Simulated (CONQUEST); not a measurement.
## Run report: AlPt, band-structure run

- system: AlPt (2 atoms in the cell)
- method: Kohn-Sham DFT of a periodic cell, PBEint, PseudoDojo NC PBEsol, no spin polarisation (CONQUEST 1.3)

The structure derives from a Materials Project entry. It belongs to a series of runs on one base structure; here: edges of the box strained at random at fixed volume.

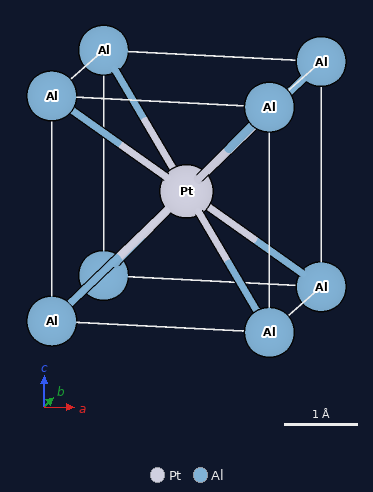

Figure 1. The structure as given in the input (ball-and-stick view of the cell of the calculation, seen slightly off an axis). Near neighbours in the crystal (not all of them lie inside the picture): Pt has 8 Al at 2.68 Å and 6 Pt at 3.02 to 3.17 Å; Al has 8 Pt at 2.68 Å.

**The input**
```
IO.Title AlPt
IO.Coordinates coords.dat
IO.FractionalAtomicCoords T
IO.Iprint 2
IO.Iprint_init 1
General.NumberOfSpecies 2
General.PseudopotentialType hamann
General.FunctionalType -60062
General.DifferentFunctional T
AtomMove.TypeOfRun static
AtomMove.FullStress T
Grid.GridCutoff 100
DM.SolutionMethod diagon
Diag.MPMesh F
Diag.kT 0.00367493
minE.SCTolerance 1e-6
SC.MaxIters 100
minE.SelfConsistent F
General.LoadRho T
Diag.KspaceLines T
Diag.NumKptLines 12
Diag.NumKpts 6
IO.writeDOS T
%block ChemicalSpeciesLabel
1 195.080 Pt
2 26.980 Al
%endblock
%block Diag.KpointLines
0.000000 0.000000 0.000000
0.000000 -0.500000 0.000000
0.000000 -0.500000 0.000000
-0.500000 -0.500000 0.000000
-0.500000 -0.500000 0.000000
-0.500000 0.000000 0.000000
-0.500000 0.000000 0.000000
0.000000 0.000000 0.000000
0.000000 0.000000 0.000000
0.000000 0.000000 -0.500000
0.000000 0.000000 -0.500000
0.000000 -0.500000 -0.500000
0.000000 -0.500000 -0.500000
-0.500000 -0.500000 -0.500000
-0.500000 -0.500000 -0.500000
-0.500000 0.000000 -0.500000
-0.500000 0.000000 -0.500000
0.000000 0.000000 -0.500000
-0.500000 0.000000 0.000000
-0.500000 0.000000 -0.500000
0.000000 -0.500000 -0.500000
0.000000 -0.500000 0.000000
-0.500000 -0.500000 0.000000
-0.500000 -0.500000 -0.500000
%endblock
```

Hardware: 1 thread of Intel Xeon (Sapphire Rapids), 16 GiB of memory available, shared host.

Run as:
```bash
Conquest (self-consistent run, then this one in the same folder)
```

**Output**
```
Simulation cell dimensions:     5.8237 a0 x     5.7108 a0 x     5.9955 a0

      Atomic coordinates (a0)
         Atom         X         Y         Z  Species
            1    2.9118    2.8554    2.9978        1
            2    0.0000    0.0000    0.0000        2
    Using
        This calculation includes non-local pseudopotentials,
         with a maximum core radius of      8.23709393

    Job title: AlPt
    Job to be run: static calculation

    Ground state search:
      Support functions represented with PAO basis
      1:1 PAO to SF mapping
      Non-spin-polarised electrons
      Solving for the K matrix using diagonalisation
      Using Fermi-Dirac smearing

    Integration grid size:     32 x   32 x   32

    Integration grid spacing:  0.182 a0 x 0.178 a0 x 0.187 a0

    Number of species:  2
    --------------------------------------------------------
    |   #  mass (au)  Charge (e)  SF Rad (a0)  NSF  Label  |
    --------------------------------------------------------
    |   1    195.080      18.000        7.494   10  Pt     |
    |   2     26.980       3.000        8.431    4  Al     |
    --------------------------------------------------------

    LibXC version:  6. 2. 2
    Using the GGA functional PBE for hybrid interfaces
    Using the GGA functional PBE for hybrid interfaces

           radial cut-off to be used is taken to be max PAO cut-off radius for this species:    7.206328

           greatest ang. mom. for making density from PAOs:  2

           radial cut-off to be used is taken to be max PAO cut-off radius for this species:    8.237094

           greatest ang. mom. for making density from PAOs:  1
    Minimum blocs/proc is      512. Maximum blocs/proc is      512
    set_atom_dens: In set_atomic_density, electrons :      21.000000000000
 matrix_size & matrix_size_padH =           14          14

    Screened ion int: energy:    -102.065159775620 Ha

          Harris-Foulkes Energy            :      -132.823327101728324 Ha
          GroundState Energy (E-(1/2)TS)   :      -132.824009339716298 Ha
          Free Energy (E-TS)               :      -132.824691577704243 Ha
          DFT Total Energy                 :      -132.745420737637858 Ha
          Total number of electrons        :        21.000018025623422
      | Number of electrons      =        21.000018
      |* band energy as 2Tr[K.H] =       -24.446945660359521 Ha
      |  screened ion-ion energy =      -102.065159775619776 Ha
      |  Ha correction           =         0.245336062927782 Ha
      |  XC correction           =        -6.556557728676796 Ha
      | GS Energy as E-(1/2)TS   =      -132.824009339716298 Ha
      | Free Energy as E-TS      =      -132.824691577704243 Ha
      |* Harris-Foulkes energy   =      -132.823327101728324 Ha
      |* DFT total energy        =      -132.745420737637858 Ha
      |  estimated accuracy      =        -0.077906364090467 Ha
    get_E_and_F: Change in energy during last step of electronic optimisation:  0.00000E+00

    BIBLIOGRAPHY: Please consider citing the following references in the conquest.bib file

    CONQUEST:         Bowler2002pt, Miyazaki2004, Nakata2020
    Basis:            Bowler2019
    DM:               Bowler:2006xr
    Pseudopotentials: Hamann2013, Bowler2019
    XC references from LibXC:

    Warnings written to file Conquest_warnings; please check
```

**Summary**

- outcome: converged
- space group (tolerance 0.01 Å): Pmmm (47)
- electrons treated: 21
- Fermi energy of the self-consistent step: −4.327 eV
- gap on the band path: 0.00 eV
- wall time: 2.6 s
- peak memory: 0.13 GiB

**Notes**

Further notes kept with the run: read_and_write: Functional in input file differs to pseudopotential but proceeding: -60062 -116133. Points of doubt noted for this run: potential of other functional; small atomic basis. Spin–orbit coupling is left out, which matters for Pt.
